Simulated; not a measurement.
A series of calculations on AlRu

### Scan

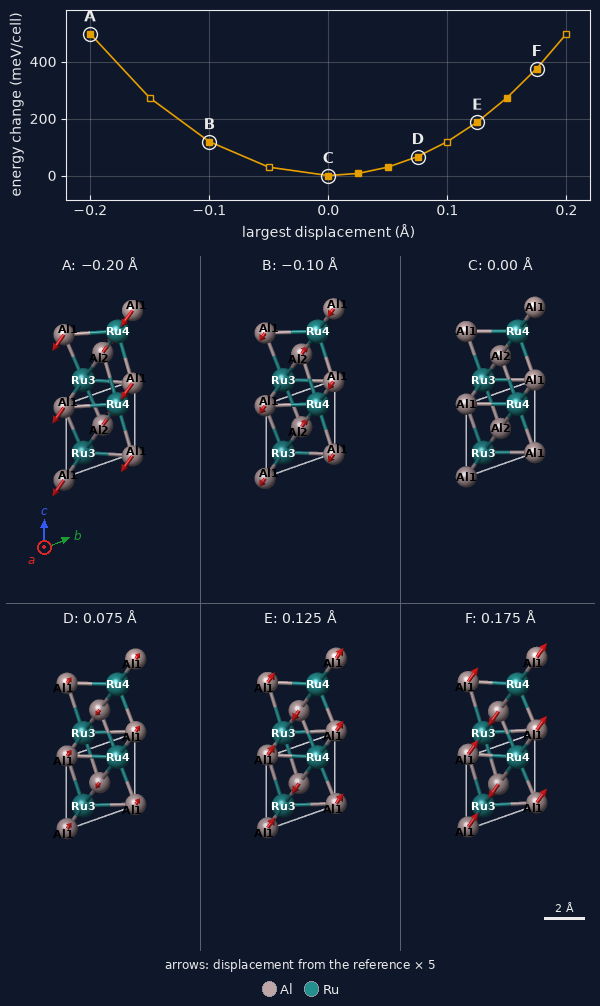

Energy scan for a crystal of AlRu (Pm-3m), in which a normal mode of wave vector (1/2, 1/2, 1/2) of the primitive cell, folded into a doubled cell, (one arbitrary combination within a set of 3 degenerate modes) is frozen in with the cell fixed, the amplitude being the largest displacement of an atom. The lettered frames are marked on the plot. Hollow markers are points alike by symmetry, not computed again. Style: ball-and-stick. Shown: the cell of the calculation, repeated 2 × 1 × 2 with one cell outlined, along the a axis. Red arrows: displacements from the reference.

Method: DFT PBEsol, scalar-relativistic, plane waves, PAW. Settings: plane-wave cutoff 420 eV; k-point mesh 18 × 18 × 18; occupations gaussian; smearing width 0.15 eV; no spin polarisation. Energies (free energies at the smearing named) are counted from the relaxed crystal.

What does the scan show?

Answer. The harmonic wavenumber of the mode is 344 cm⁻¹, a stable vibration. The lowest computed point lies at the amplitude 0.00 Å (0 meV/cell). At the ends of the scan the energy is 498 meV/cell (−0.20 Å) and 498 meV/cell (0.20 Å). The well is symmetric. At the highest point the shortest interatomic distance is 2.47 Å, against 2.58 Å in the reference.

The computed points:

```csv
largest displacement (Å),energy change (meV/cell)
−0.200,498
−0.150,273
−0.100,119
−0.050,29
0.000,0
0.025,7
0.050,29
0.075,67
0.100,119
0.125,188
0.150,273
0.175,376
0.200,498
```

Points that are alike by symmetry were computed once.

### Energy map

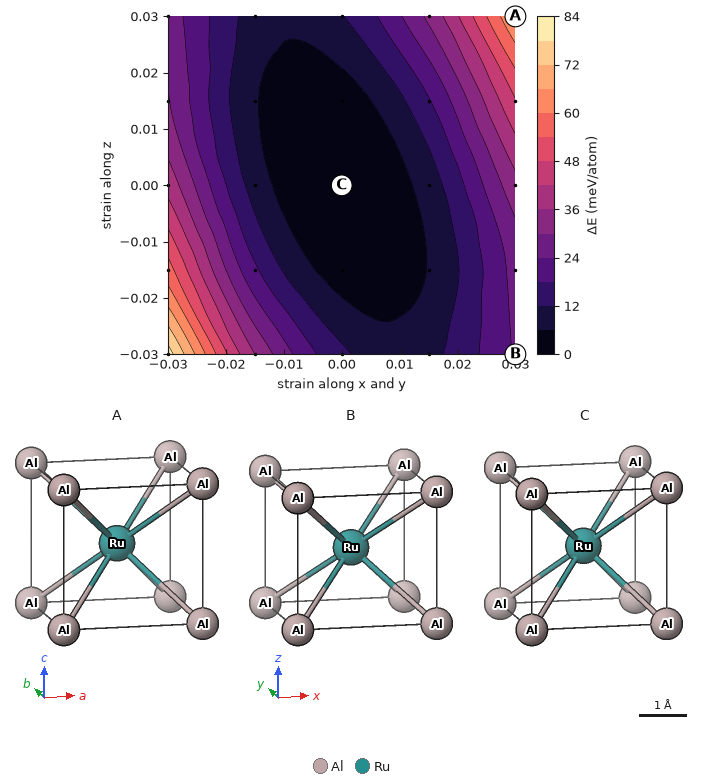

Energy scan for crystalline AlRu (Pm-3m), in which the cell is strained equally along x and y and separately along z, with the atoms kept at their fractional coordinates. x, y and z are the Cartesian axes of the input. The map is interpolated between the computed points (dots). The lettered frames are marked on it. The picture is a ball-and-stick view of the cell of the calculation, seen slightly off an axis.

Theory: DFT PBEsol, scalar-relativistic, plane waves, PAW. Set-up: plane-wave cutoff 420 eV; k-point mesh 20 × 20 × 20; occupations gaussian; smearing width 0.15 eV; no spin polarisation. Energies (free energies at the smearing named) are counted from the relaxed crystal.

> What does the map show?

In pairs of (strain along x and y; strain along z): the lowest computed point lies at (0.000, 0.000) (0.0 meV/atom), the highest at (−0.030, −0.030) (80.8 meV/atom). The valley is tilted: raising the in-plane strain is made harder by raising the strain along z. Over the ranges scanned the energy rises more along the first axis, the in-plane strain. The pressure runs from −16.0 GPa at (0.030, 0.030) to 24.4 GPa at (−0.030, −0.030). The frames lie at A (0.030, 0.030): 66.3 meV/atom, B (0.030, −0.030): 24.6 meV/atom, C (0.000, 0.000): 0.0 meV/atom.

### Vibrations

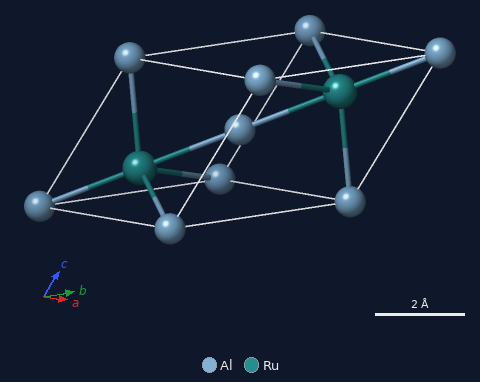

Normal modes of a crystal of AlRu, space group Pm-3m (No. 221), at the zone centre of a doubled cell. Style: ball-and-stick. Shown: the cell of the calculation, from a free direction.

Theory: DFT PBEsol, scalar-relativistic, plane waves, PAW. (plane-wave cutoff 420 eV; k-point mesh 18 × 18 × 18; occupations gaussian; smearing width 0.15 eV; no spin polarisation)

List the modes.

Answer. The calculation's cell holds 4 atoms, so there are 9 modes besides the translations, in 3 levels. No level is unstable.

```json
{"level": "1", "degeneracy": "3", "frequency (cm⁻¹)": "188", "origin": "zone boundary"}
{"level": "2", "degeneracy": "3", "frequency (cm⁻¹)": "321", "origin": "zone centre"}
{"level": "3", "degeneracy": "3", "frequency (cm⁻¹)": "344", "origin": "zone boundary"}
```

The modes drawn as arrows (one member of each degenerate set):

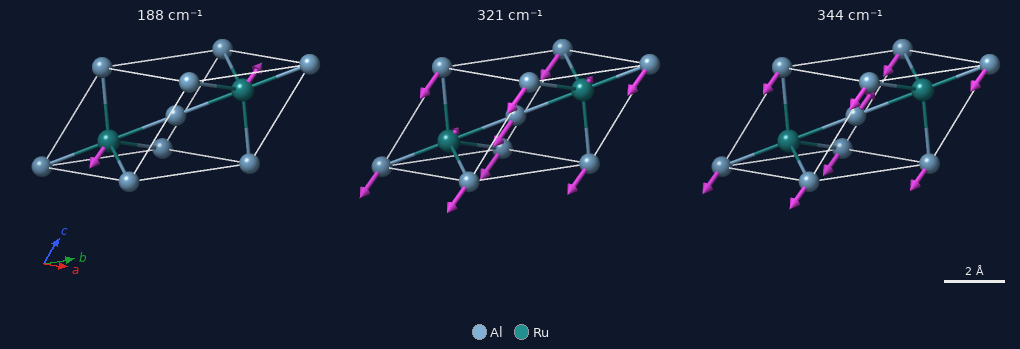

Wall-clock times, where recorded: PBEsol single point (34 runs, 2 to 4 atoms), 2 to 16 s each on 1 to 2 threads; PBEsol phonon run, 45 s on 2 threads. They ran on AMD EPYC 9R45 (Zen 5) or Intel Xeon Platinum 8259CL (Skylake/Cascade Lake). Launch command of the longest: `dft run input.yaml --threads 2 --pin off --max-ram 5120MiB --backend cpu --events-out ev --progress --plain --runs-dir out`. Each time covers all that its run computed. The hosts were shared, and the program was a development build.
